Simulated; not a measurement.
# W (Pbcm): settings compared, part 2 of 2

## Step 10: Band structure, PBEsol, spin-orbit coupling, no magnetisation

input.yaml

```yaml
crystal:
  lattice:
    - [2.809662, 0.0, 0.0]
    - [0.0, 4.86387, 0.0]
    - [0.0, 0.0, 4.923695]
  atoms:
    - { symbol: W, position: [0.793172, 0.936843, 0.75] }
    - { symbol: W, position: [0.206828, 0.436843, 0.75] }
    - { symbol: W, position: [0.206828, 0.063157, 0.25] }
    - { symbol: W, position: [0.793172, 0.563157, 0.25] }
hamiltonian:
  xc: pbesol
  pseudopotentials: { kind: paw_fr }
magnetization:
  noncollinear: true
  spin_orbit: true
kpoints:
  mp_grid: { grid: [9, 6, 6] }
  band_path:
    path:
      - [[0.0, 0.0, 0.0], [0.5, 0.0, 0.0], [0.5, 0.5, 0.0], [0.0, 0.5, 0.0], [0.0, 0.0, 0.0], [0.0, 0.0, 0.5], [0.5, 0.0, 0.5], [0.5, 0.5, 0.5], [0.0, 0.5, 0.5], [0.0, 0.0, 0.5]]
      - [[0.0, 0.5, 0.0], [0.0, 0.5, 0.5]]
      - [[0.5, 0.0, 0.5], [0.5, 0.0, 0.0]]
      - [[0.5, 0.5, 0.0], [0.5, 0.5, 0.5]]
    npoints: 14
scf:
  occupations: { method: fermi_dirac, width: 0.05 }
  n_extra_bands: 10
output:
  forces: true
  stress: true
  eigenvalues: true
  fatbands: false
```

Potentials or basis: built-in PAW.

Started as:

```bash
$ dft run input.yaml --threads 2 --pin off --max-ram 5632MiB --backend cpu --events-out ev --progress --plain --runs-dir out
```

The log of the run:

```text
Warning: RAYON_NUM_THREADS=2 ignored (pool sized by the plan → 2); use --threads N
scf.n_extra_bands = 10 over 56 filled bands (N_el = 56.0): the run solves 66 bands
[... 75 lines left out ...]
  k-point 1: bands = ["-52.8868", "-52.8868", "-52.8190", "-52.8190", "-52.7768", "-52.7768", "-52.7341", "-52.7341", "-24.3856", "-24.3856", "-24.2886", "-24.2886", "-24.2000", "-24.2000", "-23.9935", "-23.9935", "-14.9526", "-14.9526", "-14.8863", "-14.8863", "-14.7296", "-14.7296", "-14.4359", "-14.4359", "-14.0958", "-14.0958", "-14.0249", "-14.0249", "-13.9143", "-13.9143", "-13.8339", "-13.8339", "11.9601", "11.9601", "14.8539", "14.8539", "15.2411", "15.2411", "16.0157", "16.0157", "16.4806", "16.4806", "18.6230", "18.6230", "18.7610", "18.7610", "19.7629", "19.7629", "19.9281", "19.9281", "20.0240", "20.0240", "20.0958", "20.0958", "20.5134", "20.5134", "20.8089", "20.8089", "21.2179", "21.2179", "21.6742", "21.6742", "22.5192", "22.5192", "23.4054", "23.4054"]
  k-point 2: bands = ["-52.8726", "-52.8726", "-52.8334", "-52.8334", "-52.7678", "-52.7678", "-52.7431", "-52.7431", "-24.3652", "-24.3652", "-24.3092", "-24.3092", "-24.1557", "-24.1557", "-24.0365", "-24.0365", "-14.9444", "-14.9444", "-14.9062", "-14.9062", "-14.5890", "-14.5890", "-14.3638", "-14.3638", "-14.1831", "-14.1831", "-14.1603", "-14.1603", "-13.8943", "-13.8943", "-13.8495", "-13.8495", "12.6824", "12.6824", "14.4550", "14.4550", "15.2458", "15.2458", "16.0160", "16.0160", "17.1318", "17.1318", "17.5586", "17.5586", "18.5757", "18.5757", "18.9665", "18.9665", "19.7680", "19.7680", "19.8975", "19.8975", "20.2186", "20.2186", "20.5143", "20.5143", "20.9472", "20.9472", "21.4751", "21.4751", "22.3018", "22.3018", "23.1550", "23.1550", "23.6491", "23.6491"]
  k-point 79: bands = ["-52.7620", "-52.7620", "-52.7620", "-52.7620", "-52.7620", "-52.7620", "-52.7620", "-52.7620", "-24.3262", "-24.3262", "-24.3259", "-24.3259", "-24.3248", "-24.3248", "-24.3244", "-24.3244", "-14.9234", "-14.9234", "-14.9111", "-14.9111", "-14.8761", "-14.8761", "-14.8635", "-14.8635", "-14.2864", "-14.2864", "-14.2739", "-14.2739", "-14.2395", "-14.2395", "-14.2272", "-14.2272", "15.3524", "15.3524", "15.3612", "15.3612", "15.3632", "15.3632", "15.3729", "15.3729", "17.3828", "17.3828", "17.3867", "17.3867", "17.3911", "17.3911", "17.3929", "17.3929", "21.0863", "21.0863", "21.1361", "21.1361", "21.1626", "21.1626", "21.2121", "21.2121", "22.6256", "22.6256", "22.7227", "22.7227", "22.7474", "22.7474", "22.8595", "22.8595", "25.2521", "25.2521"]
```

It took 92 s on 2 threads of Arm Neoverse V1, shared host; peak memory 0.9 GiB.

Results:

- Free energy: -41120.9259 eV
- Pressure: -10.2 GPa
- Largest force: 0.172 eV/Å
- Band gap on the k mesh: none (metal or under the smearing width)

Forces on the atoms (eV/Å):
```
W   -0.171  0.016  0.000
W    0.171  0.016  0.000
W    0.171 -0.016  0.000
W   -0.171 -0.016  0.000
```

Stress tensor (GPa, compression positive):
```
 -9.48   0.00   0.00
  0.00 -10.66   0.00
  0.00   0.00 -10.54
```

Levels at the corners of the path, in eV from the Fermi level:
```
point  band 52  band 53  band 54  band 55  band 56  band 57  band 58  band 59  band 60  band 61
    Γ    -0.53    -0.44    -0.44    -0.30    -0.30    -0.15    -0.15    -0.02    -0.02     0.62
    X    -1.77    -1.35    -1.35    -1.00    -1.00    -0.22    -0.22     0.37     0.37     0.68
    S    -1.56    -0.47    -0.47    -0.47    -0.47     0.04     0.04     0.04     0.04     4.15
    Y    -1.52    -0.02    -0.02    -0.02    -0.02     0.57     0.57     0.57     0.57     0.92
    Γ    -0.53    -0.44    -0.44    -0.30    -0.30    -0.15    -0.15    -0.02    -0.02     0.62
    Z    -0.93    -0.07    -0.07    -0.07    -0.07     0.56     0.56     0.56     0.56     1.80
    U    -1.80    -1.08    -1.08    -1.08    -1.08     0.66     0.66     0.66     0.66     1.16
    R     0.54     0.63     0.63     0.63     0.63     2.01     2.01     2.01     2.01     2.16
    T    -1.25    -1.21    -1.21    -1.21    -1.21     1.61     1.61     1.61     1.61     1.64
    Z    -0.93    -0.07    -0.07    -0.07    -0.07     0.56     0.56     0.56     0.56     1.80
    Y    -1.52    -0.02    -0.02    -0.02    -0.02     0.57     0.57     0.57     0.57     0.92
    T    -1.25    -1.21    -1.21    -1.21    -1.21     1.61     1.61     1.61     1.61     1.64
    U    -1.80    -1.08    -1.08    -1.08    -1.08     0.66     0.66     0.66     0.66     1.16
    X    -1.77    -1.35    -1.35    -1.00    -1.00    -0.22    -0.22     0.37     0.37     0.68
    S    -1.56    -0.47    -0.47    -0.47    -0.47     0.04     0.04     0.04     0.04     4.15
    R     0.54     0.63     0.63     0.63     0.63     2.01     2.01     2.01     2.01     2.16
```

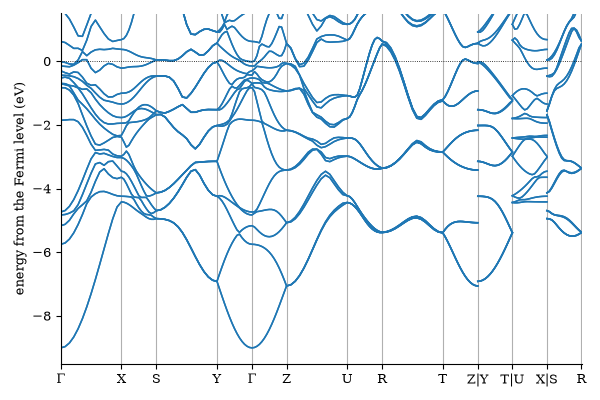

Bands along the path. Deeper bands lie below the picture.
